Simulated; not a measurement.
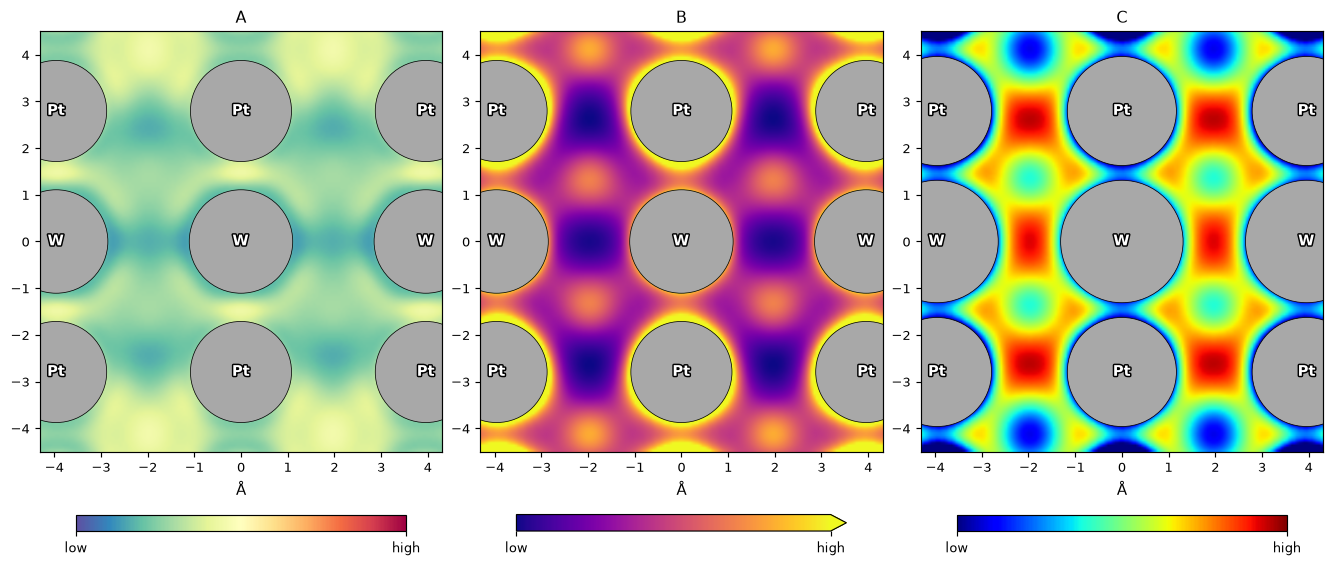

Pt2W: 3 fields on the (100) plane of the conventional cell, with unlabelled colour scales. Grey discs cover the atomic cores.

Space group Immm.

Method: DFT r2SCAN, scalar-relativistic, plane waves, PAW.

### Which field does each panel show? The fields are: electron localisation function, electrostatic potential energy of an electron and valence pseudo-density.

Panel A: electron localisation function. Panel B: valence pseudo-density. Panel C: electrostatic potential energy of an electron (low next to the atoms, rising into the space between them). From the grid: Pt–W (2.79 Å): ρ is about 0.39 e/Å³ halfway; the ELF is about 0.40 at the midpoint.

Run time: the r2SCAN cell relaxation behind this (3 atoms in its input) needed 8.7 min on one thread of Arm Neoverse V2, with a peak memory of 1.4 GiB. The host was shared, and the program was a development build.
